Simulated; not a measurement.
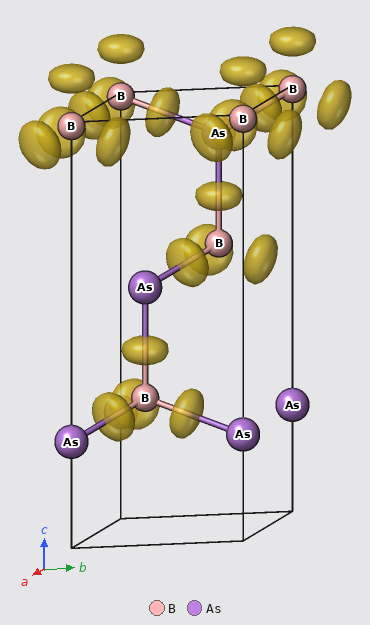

BAs. Isosurface of the electron localisation function at 0.8 (yellow), seen slightly off an axis. Core shells and regions of very low density are left out. Sticks mark near contacts.

Space group R3m; changed on purpose from its base cell (all B atoms moved +0.075 Å, as atom 1 along Cartesian [1 1 1]); not relaxed (largest force 1.1 eV/Å); computed pressure about 3 GPa in this cell.

The calculation used DFT PBE, scalar-relativistic, plane waves, PAW.

**Describe the localisation domains.**

At this value the surface marks out twelve regions between bonded As–B atoms (shared pairs), counted in one cell of 6 atoms. Regions shared between cells count once. Along the contacts the grid gives the following. B–As (2.04 Å): the ELF peaks at about 0.90 between the atoms, as expected for a covalent bond. B–As (2.14 Å): the ELF peaks at about 0.90 between the atoms (localised, covalent bonding).

The PBE single point behind this (2 atoms in its input) took 11 s of wall time on one thread of AMD EPYC (Zen 3), with a peak memory of 0.36 GiB. The host was shared, and the program was a development build.
